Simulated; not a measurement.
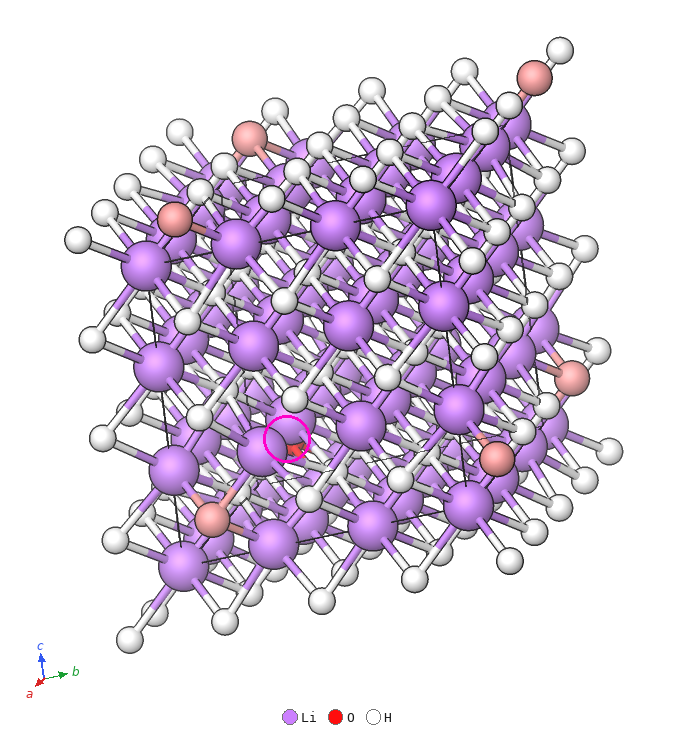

Shown here is a ball-and-stick view of the crystal, taken slightly off an axis. One simulation cell is framed, with atoms on its boundary repeated. Outside the box, the atoms bonded to those within are drawn, in fainter colours.

Unit-cell dimensions: a = 8.641 Å, b = 8.641 Å, c = 8.641 Å, α = 60.00°, β = 60.00°, γ = 60.00°.

The composition is Li$_{27}$H$_{26}$O.

Which of the Bravais lattices applies?

Face-centred cubic.

Give the coordination number of each element.

As the bonds are drawn, the neighbour counts come to Li 5 to 6 (mean 5.8), H 5 to 6 (mean 5.8) and O 6.

The starting point was a structure as deposited in the Crystallography Open Database, repeated into a supercell with a point defect put in. The atoms were relaxed in a fixed cell with DFT, PBE, plane-wave PAW, scalar-relativistic.

The run behind this (54 atoms in its input) needed 76 s (wall time) on one thread of Intel Xeon Platinum 8259CL (Skylake/Cascade Lake). The host was shared, so the time is rough. The program was a development build.
